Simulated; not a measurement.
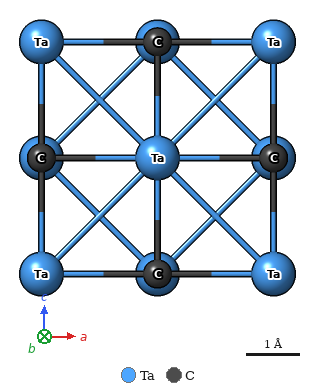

This is the input geometry for a relaxation of a crystal of TaC (set up in Fm-3m). The picture is a ball-and-stick view of the conventional cell (4 times the calculation's cell), seen along the b axis. Lengths and directions refer to the drawn axes.

Case: relaxed at 18 GPa.

All numbers below come from DFT PBE, scalar-relativistic, plane waves, PAW.

The input:
```yaml
crystal:
  lattice:
    - [0.0, 2.2227576833, 2.2227576833]
    - [2.2227576833, 0.0, 2.2227576833]
    - [2.2227576833, 2.2227576833, 0.0]
  atoms:
    - { symbol: Ta, position: [0.0, 0.0, 0.0] }
    - { symbol: C, position: [0.5, 0.5, 0.5] }
basis:
  ecutwfc: 420
kpoints:
  mp_grid: { grid: [16, 16, 16] }
hamiltonian:
  xc: pbe
scf:
  occupations: { method: fermi_dirac, width: 0.15 }
output:
  forces: true
  stress: true
  eigenvalues: true
relax:
  adjacent_minimum: "off"
  f_tol: 0.001
  max_steps: 60
  cell: { stress_tol: 0.02, p_target: 18.0 }
```

Launched with:
```bash
dft run input.yaml --threads 1 --pin off --max-ram 3072MiB --backend cpu --events-out ev --progress --plain --runs-dir out
```

### What does the optimiser find from here?

The atoms keep their places relative to the cell (all moves are under 0.005 Å). Cell: a = b = c 4.446 → 4.402 Å (−1.0 %). Volume −2.9 %. Among the contacts that change: Ta1–Ta1 3.143 → 3.113 Å, Ta1–C2 2.223 → 2.201 Å. The space group stays Fm-3m (No. 225). The energy rises by 24.5 meV per atom in 4 accepted moves (6 points after the start). With the target pressure of 18 GPa, the enthalpy E + pV changes by −11.2 meV per atom. All forces vanish by symmetry, so only the cell relaxes. The pressure goes from 7.00 to 18.00 GPa. At 2 points the geometry stayed and the basis and grid were re-selected for the new cell (energy shift of 0.6 meV per atom at most each time). Cost: 16 s on 1 thread of Intel(R) Xeon(R) Platinum 8488C (Sapphire Rapids), with other jobs on the host, peak memory 0.42 GiB.

Step by step:

```tsv
step	E − E(0), meV/atom	pressure, GPa	volume, Å³/atom	note
0	0.00	7.00	10.982	
1	55.43	27.04	10.436	
2	22.69	17.63	10.676	
3	23.78	18.00	10.666	
4	24.34	17.93	10.666	same geometry, new basis
5	24.55	18.00	10.664	
6	24.55	18.00	10.664	same geometry, new basis
```

The end point in the same view:

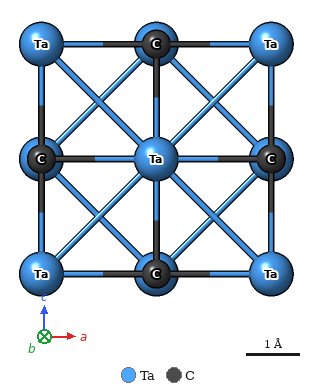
